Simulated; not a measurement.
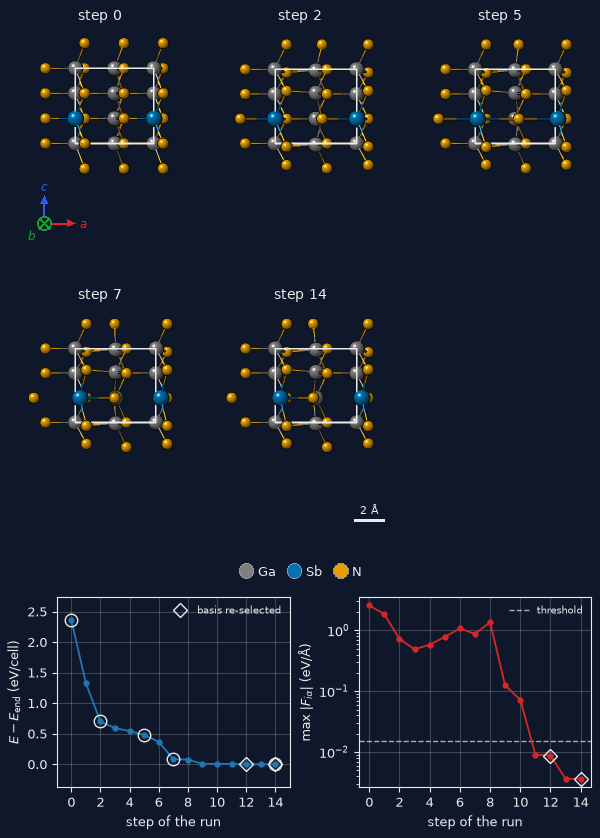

Frames of a relaxation of a crystal of Ga₅SbN₆ (set up in P31m), marked on the history of the run. A ball-and-stick model of the cell of the calculation, seen along the b axis.

Case: 1 of 6 Ga sites taken by Sb, cell and atoms relaxed.

Method: DFT PBE, scalar-relativistic, plane waves, PAW.

Input
```yaml
crystal:
  lattice:
    - [0.0, 0.0, -5.2553049437]
    - [-5.0405638399, -2.9101708899, 0.0]
    - [0.0, 5.8203417796, 0.0]
  atoms:
    - { symbol: Ga, position: [0.5032908228, 0.3333333333, 0.3333333333] }
    - { symbol: Ga, position: [0.5032908228, 0.6666666667, 0.0] }
    - { symbol: Ga, position: [0.5032908228, 0.0, 0.6666666667] }
    - { symbol: Ga, position: [0.0032908228, 0.6666666667, 0.6666666667] }
    - { symbol: Sb, position: [0.0032908228, 0.0, 0.3333333333] }
    - { symbol: Ga, position: [0.0032908228, 0.3333333333, 0.0] }
    - { symbol: "N", position: [0.1217091772, 0.3333333333, 0.3333333333] }
    - { symbol: "N", position: [0.1217091772, 0.6666666667, 0.0] }
    - { symbol: "N", position: [0.1217091772, 0.0, 0.6666666667] }
    - { symbol: "N", position: [0.6217091772, 0.6666666667, 0.6666666667] }
    - { symbol: "N", position: [0.6217091772, 0.0, 0.3333333333] }
    - { symbol: "N", position: [0.6217091772, 0.3333333333, 0.0] }
basis:
  ecutwfc: 420
kpoints:
  mp_grid: { grid: [6, 6, 6] }
hamiltonian:
  xc: pbe
scf:
  occupations: { method: gaussian, width: 0.02 }
output:
  forces: true
  stress: true
  eigenvalues: true
  write_density: true
  write_potential: true
  elf: true
  volumetric_format: npy
relax:
  adjacent_minimum: "off"
  f_tol: 0.015
  max_steps: 60
  cell: { stress_tol: 0.15 }
```

Launched with:
```bash
dft run input.yaml --threads 2 --pin off --max-ram 5120MiB --backend cpu --events-out ev --progress --plain --runs-dir out
```

**Describe the path.**

The largest move relative to the cell is that of N11, 0.84 Å along −a. By element the largest moves are N 0.84 Å, Sb 0.33 Å, Ga 0.09 Å. The volume changes by +0.3 %, with a 5.255 → 5.460 Å (+3.9 %), b = c 5.820 → 5.719 Å (−1.7 %). Near-neighbour distances that change, for instance: Sb5–N11 2.005 → 3.249 Å, Sb5–N11 (another image) 3.250 → 2.211 Å, Sb5–N7 2.037 → 2.227 Å, Ga4–N7 2.037 → 1.941 Å. New near contacts form, among them: Sb5–N11 (another periodic image) (3.25 → 2.21 Å). Near contacts open, among them: Sb5–N11 (2.01 → 3.25 Å). Bond angles that change, for instance: N8–Ga2–N11 107.8° → 89.9°, Ga2–N8–Sb5 107.8° → 95.9°, Ga1–N11–Ga2 111.1° → 119.1°. The space group stays P31m (No. 157). Over 12 accepted moves (14 points after the start) the energy falls by 2.365 eV per cell of the calculation. Largest force component: 2.6 eV/Å at the start, 0.0036 eV/Å at the end. Pressure: 3.73 GPa at the start and 0.00 GPa at the end. The SCF was repeated twice at an unchanged geometry on a basis and grid sized afresh for the cell, which shifted the energy by 6.5 meV per cell of the calculation at most. Cost: 2.3 min on 2 threads of Intel(R) Xeon(R) 6975P-C (Granite Rapids), on a shared host, peak memory 0.69 GiB. Energy changes below include the shifts from bases selected anew. From step 0 to 2: N atoms move most (0.26 Å), volume +1.3 %, energy −1.663 eV per cell of the calculation. From step 2 to 5: N11 moves most (0.17 Å), volume −1.7 %, energy −0.220 eV per cell of the calculation. From step 5 to 7: N11 moves most (0.29 Å), energy −0.400 eV per cell of the calculation. From step 7 to 14: N11 moves most (0.12 Å), volume +0.7 %, energy −82.2 meV per cell of the calculation.
